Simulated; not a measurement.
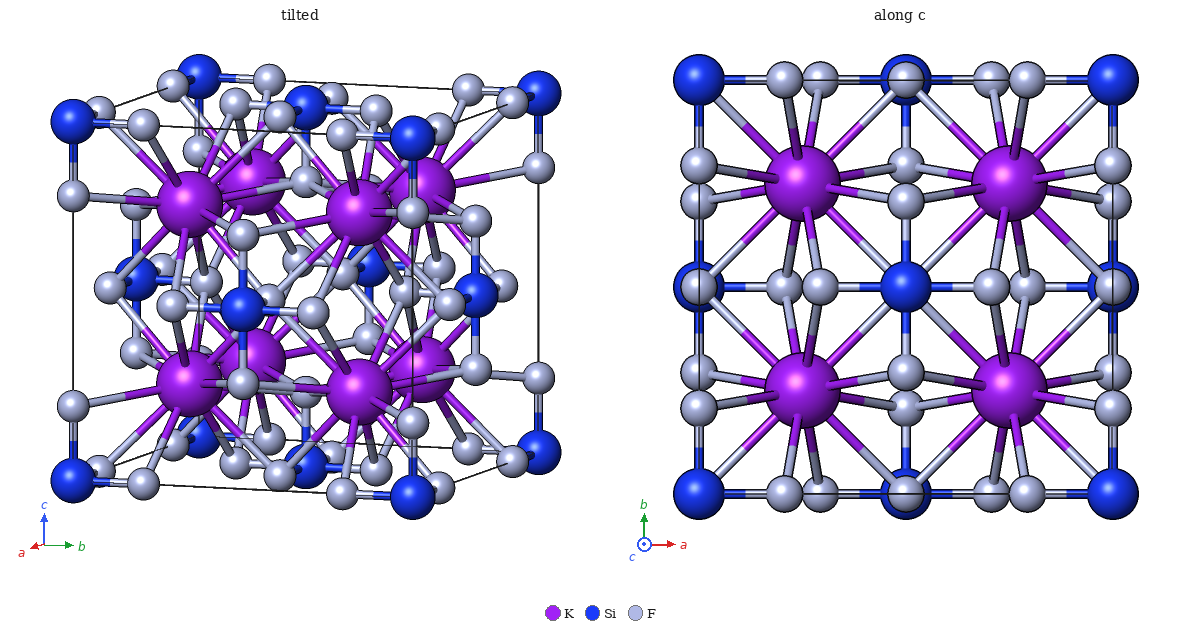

Figure: ball-and-stick view slightly off an axis and along the c axis. Thin lines show the conventional unit cell, with boundary atoms drawn in all their periodic places. Cell: a = 8.08 Å, b = 8.08 Å, c = 8.08 Å, α = 90.00°, β = 90.00°, γ = 90.00°.

The picture shows a structure as deposited in the Crystallography Open Database, scaled to 97.6 % of the listed volume; the geometry isn't optimised. It was run through an electronic-structure code as a DFT input.

> Characterise what is shown.

Chemical formula K2SiF6. It is face-centred cubic, space group Fm-3m (No. 225). In the cell are 8 K, 4 Si, 24 F, which makes 4 formula units. K bonds to twelve F at about 2.9 Å. Si sits among six F in an octahedral arrangement at about 1.7 Å. Each F has four K and one Si in a distorted square pyramidal arrangement (about 2.9 Å to K, 1.7 Å to Si). With all bonds counted the structure is a three-dimensional framework. Leaving out the bonds to K, what remains is separate SiF6 groups.

Level of theory and settings: DFT, PAW plane waves, r2SCAN, an energy cutoff of 500 eV, k-points about 0.22 Å⁻¹ apart, Fermi-Dirac smearing of 0.1 eV, no spin polarisation.

> Is it conducting or gapped at this level?

An insulator at this level, with a gap of 8.54 eV on the k-mesh.

> State the Bader charges by element.

K +0.92 e; Si +3.42 e; F -0.88 e.

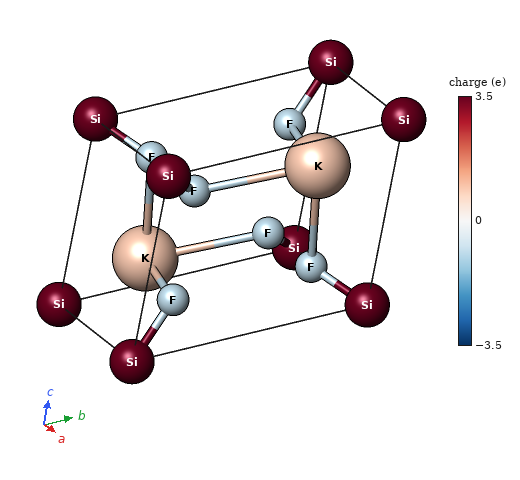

The atoms coloured by those charges. The run's cell of 9 atoms is drawn, so axes and origin can differ from the first picture.

> Is the structure in equilibrium?

No. The largest force is 0.85 eV/Å, on F. The pressure is 2.9 GPa, so the cell would expand.

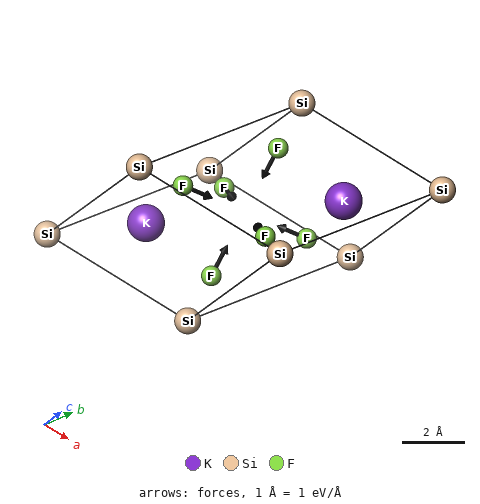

The forces as arrows. The run's cell of 9 atoms is drawn, so axes and origin can differ from the first picture.

The run behind this (9 atoms in its input) needed 64 s of wall time on one thread of Arm Neoverse V2. The command was `dft run input.yaml --threads 1 --pin off --max-ram 2560MiB --backend cpu --events-out ev --progress --plain --runs-dir out`. The host was shared with other jobs. The program was a development build.
